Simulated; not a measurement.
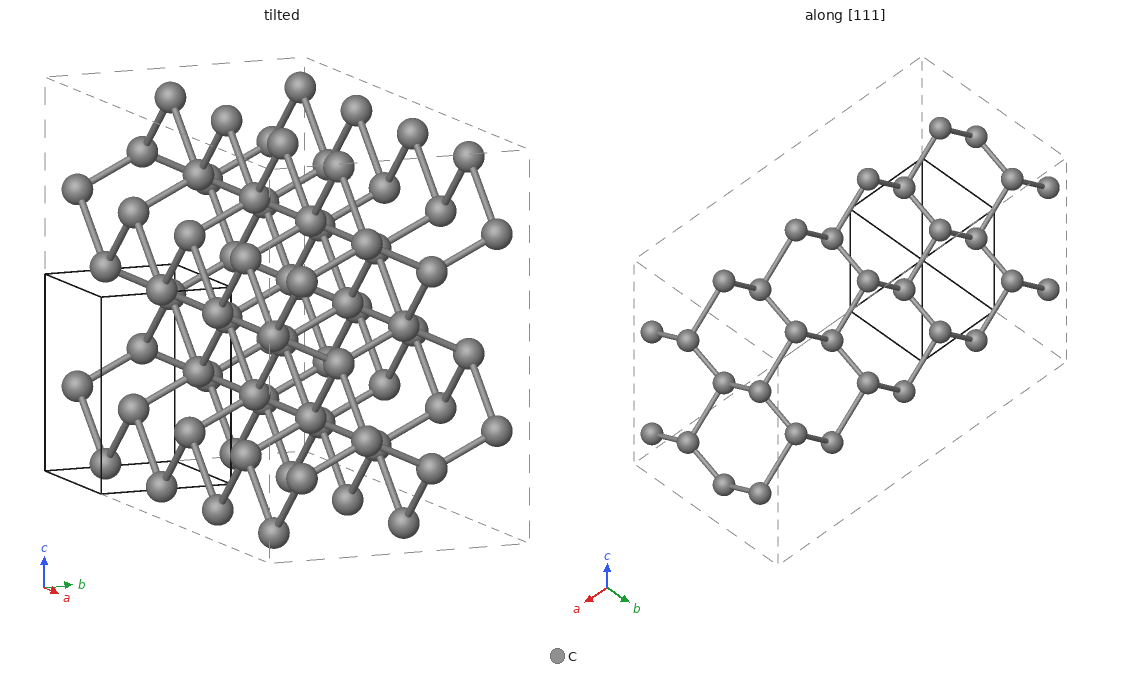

Crystal structure, ball-and-stick style, seen slightly off an axis and along [111]. 4×2×2 cells are drawn; the solid outline is the conventional unit cell. Cell: a = 2.518 Å, b = 2.518 Å, c = 3.560 Å, α = 90.00°, β = 90.00°, γ = 90.00°.

Characterise what is shown.

The element is carbon. The space group is Imma (No. 74); the lattice is body-centred orthorhombic. The cell holds four atoms. The coordination, counted out to bonding distance, is C 4.

Provenance: a structure as deposited in the Crystallography Open Database. The cell was then strained or its atoms displaced on purpose. It was run through an electronic-structure code as a DFT input.

At this level of theory the run's own cell isn't at rest (compressed, at 30 GPa and force components up to 9.2 eV/Å), so its distances can differ from those at equilibrium, the more so the softer the solid.

The r2SCAN single point behind this (2 atoms in its input) took 2.2 s on 2 threads of virtual AMD Turin (Zen 5), with a peak memory of 0.38 GiB. The host was shared, so the time is rough. The program was a development build.
